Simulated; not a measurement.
Start from this file.

```
CELL_PARAMETERS angstrom
3.84869 0.00000 0.00000
0.00000 3.84869 0.00000
0.00000 0.00000 3.84869
ATOMIC_POSITIONS crystal
Ti 0.00000 0.00000 0.00000
Ti 0.00000 0.50000 0.50000
Ti 0.50000 0.00000 0.50000
Ti 0.50000 0.50000 0.00000
```

Characterise the structure given above.

Answer. The element is titanium. It is face-centred cubic, space group Fm-3m (No. 225). The arrangement is known as face-centred cubic (Cu type). The cell holds four atoms. Ti is linked to twelve Ti in a cuboctahedral arrangement at 2.72 Å. The bonds build a three-dimensional framework.

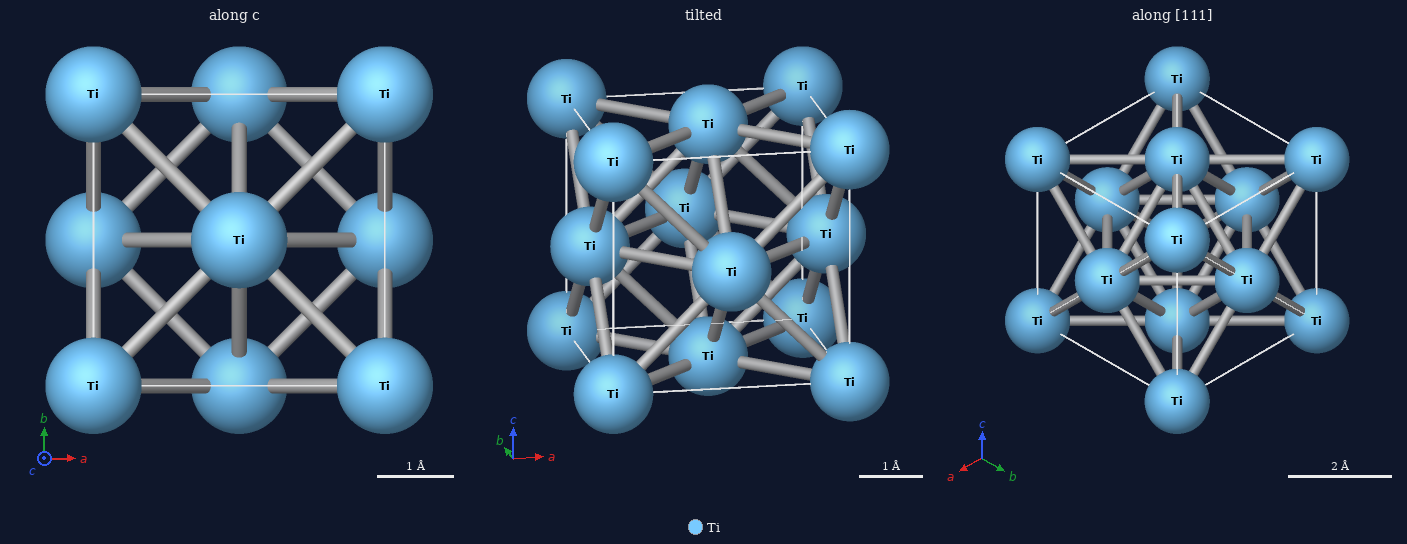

A ball-and-stick rendering, viewed along the c axis, slightly off an axis and along [111]. The conventional unit cell is outlined; an atom on or near a face, edge or corner is repeated at each equivalent position.

The initial geometry was a structure as deposited in the Crystallography Open Database. The cell was then strained or its atoms displaced on purpose. The program was used for an electronic-structure calculation on it.

At this level of theory the cell isn't at rest (compressed, at 18 GPa), so its distances can differ from those at equilibrium, the more so the softer the solid.

Timing: the LDA elastic-constant run behind this took 52 s (wall time) on one thread of Intel Xeon Platinum 8488C (Sapphire Rapids), with a peak memory of 0.57 GiB. Launch command: `dft run input.yaml --threads 1 --pin off --max-ram 3072MiB --backend cpu --events-out ev --progress --plain --runs-dir out`. The host was shared, and the program was a development build.
